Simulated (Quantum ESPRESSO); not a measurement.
## AlNi3: single-point calculation (part 3 of 3)

AlNi3 (Pm-3m, 4 atoms in the cell); Kohn-Sham DFT of a periodic cell, PBEsol, GBRV 1.5 PBEsol, spin-polarised (Quantum ESPRESSO 7.5); cutoff 612.26 eV, 8×8×8 k-mesh, fermi-dirac of 0.05 eV, collinear spins. The structure derives from a Materials Project entry. The volume is scaled by 1.04.

Geometry of the input (Å; fractional positions):
```
3.5694  0.0000  0.0000
0.0000  3.5694  0.0000
0.0000  0.0000  3.5694
Ni 0.5000  0.5000  0.0000
Ni 0.5000  0.0000  0.5000
Ni 0.0000  0.5000  0.5000
Al 0.0000  0.0000  0.0000
```

Output, continued
```
   -87.1866 -87.1771 -87.1676 -47.7827 -47.7827 -47.7748 -47.7636 -47.7636
   -47.7552 -47.6740 -47.6534 -47.6534   7.8138   8.5672  11.9625  12.4668
    12.4668  12.7028  12.9497  13.5402  13.5402  13.7347  13.8262  14.3283
    14.3919  14.3919  14.5138  15.0313  15.6339  20.7855  20.7855  20.8640
    20.8640  21.7662  22.8358  23.9807  25.5707  30.0663  30.8580  31.7098
    31.7098  31.9662

          k = 0.0000 0.1250 0.1250 (  1568 PWs)   bands (ev):

   -87.1943 -87.1690 -87.1681 -47.8041 -47.8001 -47.7949 -47.7589 -47.7553
   -47.7503 -47.6536 -47.6443 -47.6389   5.6608  11.2010  11.6855  11.9380
    12.2979  12.3349  12.4372  13.8245  13.9664  14.2264  14.5912  14.8700
    14.9149  15.0204  15.1990  15.5469  15.7976  16.4519  17.2525  22.0200
    23.0193  23.5703  24.7419  26.4488  27.0226  27.3824  27.6789  29.2282
    31.2613  31.9043

          k = 0.0000 0.1250 0.2500 (  1569 PWs)   bands (ev):

   -87.1917 -87.1714 -87.1683 -47.8007 -47.7934 -47.7850 -47.7636 -47.7574
   -47.7464 -47.6672 -47.6489 -47.6392   6.2169  10.8999  11.6086  12.1697
    12.3317  12.4120  12.5955  13.5489  13.7839  14.0412  14.1896  14.6182
    14.6948  14.8796  15.0101  15.2282  15.5017  17.1605  18.2499  21.9271
    22.9129  23.5183  24.6821  25.4336  26.6830  27.2894  28.1402  28.6872
    31.4401  33.1970

          k = 0.0000 0.1250 0.3750 (  1562 PWs)   bands (ev):

   -87.1882 -87.1749 -87.1683 -47.7935 -47.7850 -47.7789 -47.7661 -47.7610
   -47.7429 -47.6803 -47.6538 -47.6418   7.1003   9.7577  11.8723  12.2922
    12.4033  12.7178  12.7354  13.4364  13.5094  13.9006  13.9578  14.2945
    14.4839  14.6416  14.8290  14.9754  15.4927  18.2002  19.5351  20.8203
    22.4172  22.7767  23.8763  25.0873  27.1748  28.0241  28.7412  29.7881
    31.0839  32.4116

          k = 0.0000 0.1250-0.5000 (  1562 PWs)   bands (ev):

   -87.1859 -87.1771 -87.1683 -47.7877 -47.7810 -47.7802 -47.7648 -47.7636
   -47.7413 -47.6861 -47.6558 -47.6433   7.9668   8.7393  12.0384  12.2747
    12.4495  12.7302  13.0061  13.3604  13.5491  13.7091  13.9433  14.1097
    14.4277  14.5226  14.6493  14.9745  15.4913  19.2520  19.5907  20.9540
    21.1517  22.4241  24.2103  24.5886  26.7113  28.4536  30.0916  30.7524
    31.0068  31.9372

          k = 0.0000 0.2500 0.2500 (  1566 PWs)   bands (ev):

   -87.1893 -87.1724 -87.1697 -47.8040 -47.7868 -47.7767 -47.7693 -47.7587
   -47.7364 -47.6839 -47.6541 -47.6332   6.7562  11.2048  11.2198  12.1221
    12.3250  12.5000  12.8236  13.2431  13.5927  13.8251  14.3617  14.4579
    14.5467  14.7746  14.8328  15.3001  15.4002  16.4898  19.0818  20.5651
    22.5215  25.1164  25.3557  25.6794  25.6966  27.1448  27.6257  30.6378
    30.8527  31.6336

          k = 0.0000 0.2500 0.3750 (  1564 PWs)   bands (ev):

   -87.1860 -87.1750 -87.1703 -47.8048 -47.7787 -47.7749 -47.7679 -47.7612
   -47.7279 -47.6985 -47.6597 -47.6308   7.6061  10.1600  11.5792  12.2091
    12.3684  12.7517  12.8904  13.2474  13.3066  13.9210  14.0509  14.2841
    14.4698  14.5674  14.7845  15.0699  15.1939  16.9063  18.9717  20.2389
    22.7143  23.3501  25.4270  26.0265  26.5320  27.7444  29.4813  29.5766
    29.9452  31.1564

          k = 0.0000 0.2500-0.5000 (  1578 PWs)   bands (ev):

   -87.1838 -87.1771 -87.1704 -47.8047 -47.7761 -47.7739 -47.7649 -47.7636
   -47.7245 -47.7047 -47.6622 -47.6303   8.4115   9.2297  11.7637  12.2088
    12.4058  12.8029  13.0754  13.0947  13.5753  13.6667  14.0066  14.0610
    14.4894  14.4960  14.8002  14.8768  15.1648  17.6918  17.8227  21.4552
    21.9039  22.8465  25.0771  26.5125  26.7950  28.6903  28.9007  28.9272
    29.9792  32.4802

          k = 0.0000 0.3750 0.3750 (  1582 PWs)   bands (ev):

   -87.1830 -87.1757 -87.1726 -47.8134 -47.7712 -47.7701 -47.7673 -47.7621
   -47.7170 -47.7143 -47.6663 -47.6239   8.3902  10.6291  10.7677  12.2639
    12.3596  12.8436  12.9241  13.1554  13.3305  13.9215  14.0352  14.2662
    14.4165  14.5075  14.5266  14.9425  15.0499  16.4326  17.5480  21.2545
    23.1171  23.8740  24.5490  25.8671  26.8098  28.0520  28.7748  28.9220
    30.9032  33.3435

          k = 0.0000 0.3750-0.5000 (  1570 PWs)   bands (ev):

   -87.1807 -87.1771 -87.1734 -47.8165 -47.7692 -47.7668 -47.7649 -47.7635
   -47.7212 -47.7130 -47.6693 -47.6217   9.0931   9.9229  11.0110  12.1977
    12.3604  12.8866  12.9914  13.0790  13.6138  13.6429  14.1046  14.1302
    14.3418  14.4768  14.5469  14.8454  14.9444  16.7132  16.7162  22.2767
    22.8632  23.3576  24.8190  25.6764  27.2441  27.2848  27.7336  29.6876
    32.9683  33.3074

          k = 0.0000-0.5000-0.5000 (  1596 PWs)   bands (ev):

   -87.1771 -87.1771 -87.1771 -47.8207 -47.7649 -47.7649 -47.7635 -47.7635
   -47.7289 -47.7090 -47.6726 -47.6186   9.7002  10.3689  10.3689  11.9787
    12.3411  12.9253  13.0655  13.0655  13.6370  13.6370  14.1614  14.2221
    14.2221  14.2567  14.5643  14.7087  14.8912  16.4072  16.4072  23.3695
    23.4364  23.4364  23.6543  26.4162  26.4974  26.6873  26.6873  31.2470
    34.5752  34.5753

          k = 0.1250 0.1250 0.1250 (  1566 PWs)   bands (ev):

   -87.1934 -87.1690 -87.1690 -47.8064 -47.7934 -47.7934 -47.7584 -47.7584
   -47.7473 -47.6628 -47.6404 -47.6404   5.8477  11.2625  11.8061  11.8061
    12.2278  12.4583  12.4583  13.6124  14.0685  14.0685  14.6088  14.6088
    14.8629  14.8629  15.0723  15.5390  16.0755  16.7610  16.7610  23.0358
    23.0358  23.8218  24.7477  25.1222  25.1222  28.5147  28.5147  29.9549
    30.9637  32.2800

          k = 0.1250 0.1250 0.2500 (  1562 PWs)   bands (ev):

   -87.1909 -87.1715 -87.1690 -47.8044 -47.7894 -47.7852 -47.7631 -47.7559
   -47.7432 -47.6779 -47.6443 -47.6389   6.3981  11.0061  11.6482  12.1223
    12.2078  12.5296  12.6294  13.4013  13.7797  13.9021  14.2539  14.5252
    14.6268  14.8520  14.9077  15.4435  15.4862  17.3324  17.4600  22.5806
    22.9061  23.7595  23.7743  25.3575  25.9775  28.0186  28.8534  29.7599
    30.5365  32.9802

          k = 0.1250 0.1250 0.3750 (  1553 PWs)   bands (ev):

   -87.1874 -87.1749 -87.1690 -47.7976 -47.7845 -47.7833 -47.7677 -47.7503
   -47.7399 -47.6917 -47.6483 -47.6404   7.2703   9.8962  11.8884  12.2064
    12.4063  12.7405  12.7573  13.3688  13.4948  13.6610  14.1538  14.3176
    14.4147  14.6778  14.8914  14.9135  15.4341  18.3143  18.3911  21.1557
    21.2086  23.8563  24.2111  26.0831  26.5697  27.8107  29.2439  29.4924
    30.7809  32.9482

          k = 0.1250 0.1250-0.5000 (  1568 PWs)   bands (ev):

   -87.1852 -87.1771 -87.1690 -47.7905 -47.7874 -47.7818 -47.7701 -47.7466
   -47.7385 -47.6977 -47.6501 -47.6415   8.1151   8.9076  12.0962  12.1194
    12.4677  12.7641  13.0789  13.2448  13.4604  13.5879  14.1092  14.1385
    14.4450  14.4872  14.7326  14.8998  15.4162  18.9340  19.4214  19.9668
    20.2936  24.0116  24.5687  25.7262  26.9548  27.2964  28.7824  31.0586
    32.1476  32.4494

          k = 0.1250 0.2500 0.2500 (  1560 PWs)   bands (ev):

   -87.1886 -87.1724 -87.1704 -47.8066 -47.7896 -47.7832 -47.7604 -47.7524
   -47.7354 -47.6957 -47.6463 -47.6341   6.9302  11.2238  11.3526  12.1250
    12.2051  12.5961  12.8134  13.2095  13.5651  13.7135  14.3583  14.3945
    14.5728  14.6552  14.7492  15.4087  15.6073  16.5563  17.9673  20.9641
    23.3239  23.5101  24.1006  25.8353  26.4173  28.6343  28.9227  29.5004
    30.9956  32.8050

          k = 0.1250 0.2500 0.3750 (  1564 PWs)   bands (ev):

   -87.1855 -87.1750 -87.1708 -47.8057 -47.7903 -47.7836 -47.7585 -47.7465
   -47.7277 -47.7108 -47.6504 -47.6313   7.7656  10.2768  11.5571  12.2674
    12.3736  12.7133  12.9073  13.2133  13.3523  13.6177  14.2307  14.3814
    14.4126  14.5099  14.7177  15.1088  15.3098  16.9471  18.4084  19.7869
    21.8000  24.1536  24.5944  26.4874  26.9970  27.9195  29.2641  30.0520
    30.8318  32.6355

          k = 0.1250 0.2500-0.5000 (  1570 PWs)   bands (ev):

   -87.1833 -87.1771 -87.1709 -47.8048 -47.7895 -47.7853 -47.7581 -47.7433
   -47.7244 -47.7171 -47.6523 -47.6307   8.5433   9.3869  11.6633  12.2963
    12.4682  12.8482  12.9528  13.1408  13.4843  13.4845  14.1427  14.2509
    14.4036  14.5063  14.7026  14.8745  15.2538  17.6141  17.8476  20.1385
    20.7130  24.5275  25.2015  26.0502  26.9832  27.3170  29.7976  30.2994
    31.7405  32.6861

          k = 0.1250 0.3750 0.3750 (  1573 PWs)   bands (ev):

   -87.1826 -87.1757 -87.1730 -47.8135 -47.7899 -47.7843 -47.7499 -47.7450
   -47.7270 -47.7170 -47.6552 -47.6242   8.5268  10.7606  10.7690  12.2532
    12.4378  12.7669  13.0486  13.0616  13.3872  13.6329  14.2116  14.2851
    14.3314  14.5157  14.5876  15.0769  15.1041  16.3752  17.4375  20.1116
    22.5665  22.7336  24.9406  25.7514  28.0339  28.4539  29.1393  30.9225
    31.2549  33.5386

          k = 0.1250 0.3750-0.5000 (  1568 PWs)   bands (ev):

   -87.1805 -87.1771 -87.1737 -47.8164 -47.7876 -47.7856 -47.7477 -47.7430
   -47.7339 -47.7130 -47.6574 -47.6218   9.1850  10.0648  11.0300  12.1789
    12.4443  12.8856  13.0228  13.0661  13.5552  13.5612  14.1107  14.2124
    14.3712  14.4870  14.5443  14.9169  15.0203  16.6354  16.6580  20.8251
    21.5917  23.3004  24.7713  25.4022  27.6839  28.8310  29.9397  30.1666
    33.1616  33.4832

          k = 0.1250-0.5000-0.5000 (  1568 PWs)   bands (ev):

   -87.1771 -87.1771 -87.1771 -47.8206 -47.7856 -47.7856 -47.7429 -47.7429
   -47.7417 -47.7090 -47.6599 -47.6186   9.7053  10.5092  10.5092  11.8920
    12.4291  13.0241  13.0241  13.0984  13.6097  13.6097  14.0000  14.3048
    14.3048  14.3496  14.5489  14.8617  14.8802  16.3162  16.3162  21.5844
    22.2350  22.2350  23.9135  25.7688  28.3056  28.3056  29.2478  31.4692
    34.6152  34.6152

          k = 0.2500 0.2500 0.2500 (  1571 PWs)   bands (ev):

   -87.1866 -87.1723 -87.1723 -47.8099 -47.7926 -47.7926 -47.7451 -47.7451
   -47.7315 -47.7154 -47.6364 -47.6364   7.4386  11.1859  11.7155  11.7155
    12.3078  12.7870  12.7870  13.1612  13.4868  13.4868  14.3691  14.3691
    14.3813  14.6300  14.6300  15.4703  15.8913  16.7458  16.7458  21.5992
    21.5996  21.5996  26.2335  26.2335  26.7041  27.5063  30.7973  30.7973
    32.3296  33.5837

          k = 0.2500 0.2500 0.3750 (  1559 PWs)   bands (ev):

   -87.1838 -87.1751 -87.1723 -47.8091 -47.7992 -47.7961 -47.7423 -47.7331
   -47.7310 -47.7253 -47.6390 -47.6309   8.2247  10.5675  11.4469  12.1877
    12.4816  12.7331  12.9151  13.2085  13.3863  13.4272  14.1837  14.3004
    14.4327  14.5428  14.6449  15.2852  15.3953  16.9799  17.0065  20.0601
    20.2358  22.4628  25.3439  26.7556  27.3133  29.1143  30.7936  31.4157
    32.2394  33.8050

          k = 0.2500 0.2500-0.5000 (  1548 PWs)   bands (ev):

   -87.1818 -87.1771 -87.1723 -47.8066 -47.8015 -47.7991 -47.7418 -47.7381
   -47.7274 -47.7225 -47.6401 -47.6293   8.9118   9.8308  11.4235  12.5210
    12.5484  12.5829  13.0433  13.1985  13.3340  13.4678  14.1113  14.2503
    14.5568  14.5573  14.5875  14.8673  15.3292  17.0990  17.4236  19.3111
    19.7212  23.1778  24.3883  27.0432  27.7377  29.2199  30.9120  32.0139
    33.4246  33.8229

          k = 0.2500 0.3750 0.3750 (  1569 PWs)   bands (ev):

   -87.1815 -87.1757 -87.1741 -47.8139 -47.8043 -47.8006 -47.7488 -47.7311
   -47.7285 -47.7169 -47.6379 -47.6249   8.9030  10.7547  11.1489  12.0430
    12.6350  12.8111  12.9310  13.2759  13.4536  13.4739  13.9630  14.3341
    14.3565  14.5712  14.6554  15.2457  15.3315  16.1834  16.7856  19.3864
    20.8977  20.9567  23.7027  27.5686  29.5072  30.0718  31.3594  32.2679
    33.6285  34.1755

          k = 0.2500 0.3750-0.5000 (  1562 PWs)   bands (ev):

   -87.1796 -87.1771 -87.1745 -47.8164 -47.8038 -47.8032 -47.7555 -47.7296
   -47.7251 -47.7130 -47.6386 -47.6220   9.4115  10.4543  11.1043  12.0673
    12.6608  12.8012  13.0267  13.3464  13.4975  13.5220  13.8735  14.3257
    14.4024  14.5692  14.7346  14.8286  15.2614  16.3230  16.4050  19.5312
    20.0785  21.6284  22.7084  27.9231  30.2199  30.4078  31.7184  32.9146
    33.9136  34.0379

          k = 0.2500-0.5000-0.5000 (  1568 PWs)   bands (ev):

   -87.1771 -87.1771 -87.1771 -47.8206 -47.8039 -47.8039 -47.7626 -47.7250
   -47.7250 -47.7089 -47.6393 -47.6186   9.7159  10.8871  10.8871  11.7227
    12.6788  12.9632  12.9632  13.5305  13.5782  13.5782  13.7586  14.4299
    14.4299  14.5120  14.5783  14.7616  15.1459  16.0188  16.0188  20.0704
    20.6793  20.6793  21.7313  28.2954  31.1416  31.1416  32.0858  32.1455
    34.7075  34.7075

          k = 0.3750 0.3750 0.3750 (  1559 PWs)   bands (ev):

   -87.1799 -87.1757 -87.1757 -47.8155 -47.8116 -47.8116 -47.7656 -47.7184
   -47.7184 -47.7155 -47.6257 -47.6257   9.3838  10.8083  11.6097  11.6097
    12.8757  12.8769  12.8769  13.5035  13.5035  13.6355  13.7627  14.3136
    14.3136  14.6127  14.6127  15.3660  15.4281  15.9139  15.9139  19.4830
    19.8308  19.8308  22.0474  30.0923  30.0923  31.5269  33.9312  33.9312
    34.4858  35.6217

          k = 0.3750 0.3750-0.5000 (  1562 PWs)   bands (ev):

   -87.1785 -87.1771 -87.1757 -47.8169 -47.8155 -47.8130 -47.7719 -47.7174
   -47.7138 -47.7124 -47.6260 -47.6213   9.6359  10.9662  11.2437  11.8289
    12.8926  12.8984  13.0159  13.5297  13.5315  13.6786  13.8237  14.3085
    14.3446  14.5846  14.6714  14.9481  15.3856  15.8239  15.8520  19.0428
    19.4883  20.3271  21.0495  30.3897  31.1704  32.8419  33.7388  34.8692
    35.0493  35.2649

          k = 0.3750-0.5000-0.5000 (  1568 PWs)   bands (ev):

   -87.1770 -87.1770 -87.1770 -47.8205 -47.8162 -47.8162 -47.7780 -47.7131
   -47.7131 -47.7089 -47.6240 -47.6186   9.7244  11.3314  11.3314  11.5837
    13.0164  13.0337  13.0337  13.5584  13.5584  13.5872  14.0092  14.3897
    14.3897  14.4757  14.5845  14.8651  15.3416  15.5960  15.5960  19.0777
    19.7250  19.7250  20.0975  31.0353  32.8949  34.0536  34.0536  34.8537
    34.9111  34.9111

          k =-0.5000-0.5000-0.5000 (  1568 PWs)   bands (ev):

   -87.1770 -87.1770 -87.1770 -47.8205 -47.8205 -47.8205 -47.7836 -47.7089
   -47.7089 -47.7089 -47.6186 -47.6186   9.7272  11.5317  11.5317  11.5317
    13.2089  13.2089  13.2089  13.5265  13.5265  13.5265  14.2130  14.2130
    14.2130  14.4608  14.4608  15.0464  15.4124  15.4124  15.4124  18.7296
    19.4308  19.4308  19.4308  33.3435  33.3435  34.6473  34.6473  34.6473
    36.4139  36.4139

     the Fermi energy is    15.2968 ev

!    total energy              =   -1036.05154135 Ry
     estimated scf accuracy    <          2.1E-10 Ry
     smearing contrib. (-TS)   =      -0.00229678 Ry
     internal energy E=F+TS    =   -1036.04924456 Ry

     The total energy is F=E-TS. E is the sum of the following terms:
     one-electron contribution =    -699.97967536 Ry
     hartree contribution      =     382.41400198 Ry
     xc contribution           =    -109.97140363 Ry
     ewald contribution        =    -608.51216756 Ry

     total magnetization       =     0.71 Bohr mag/cell
     absolute magnetization    =     0.87 Bohr mag/cell

     convergence has been achieved in  17 iterations

     Computing stress (Cartesian axis) and pressure

          total   stress  (Ry/bohr**3)                   (kbar)     P=      -78.90
  -0.00053638   0.00000000   0.00000000          -78.90        0.00        0.00
   0.00000000  -0.00053638   0.00000000            0.00      -78.90        0.00
   0.00000000   0.00000000  -0.00053638            0.00        0.00      -78.90

=------------------------------------------------------------------------------=
   JOB DONE.
=------------------------------------------------------------------------------=
```

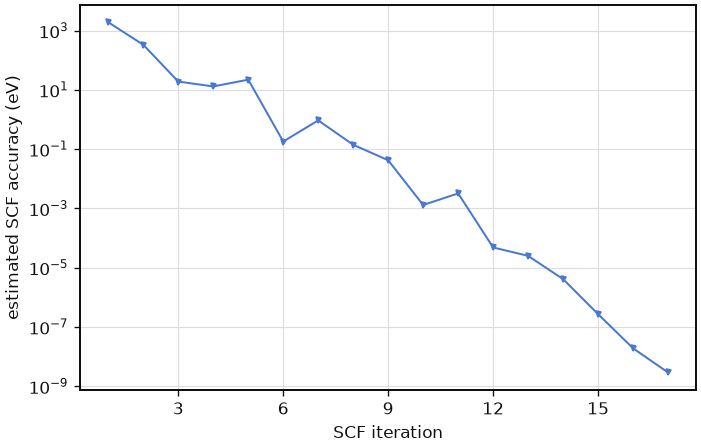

Figure 1. Convergence of the self-consistent field: estimated SCF accuracy against the iteration. The field takes 17 iterations in all.

The PBEsol single point behind this (4 atoms in its input) needed 36 s on 2 MPI ranks of Intel Xeon 6975P-C (Granite Rapids). Command: `OMP_NUM_THREADS=1 mpirun -n 2 pw.x -nk 2 -in pw.in > pw.out`. The host was shared, so the time is rough.
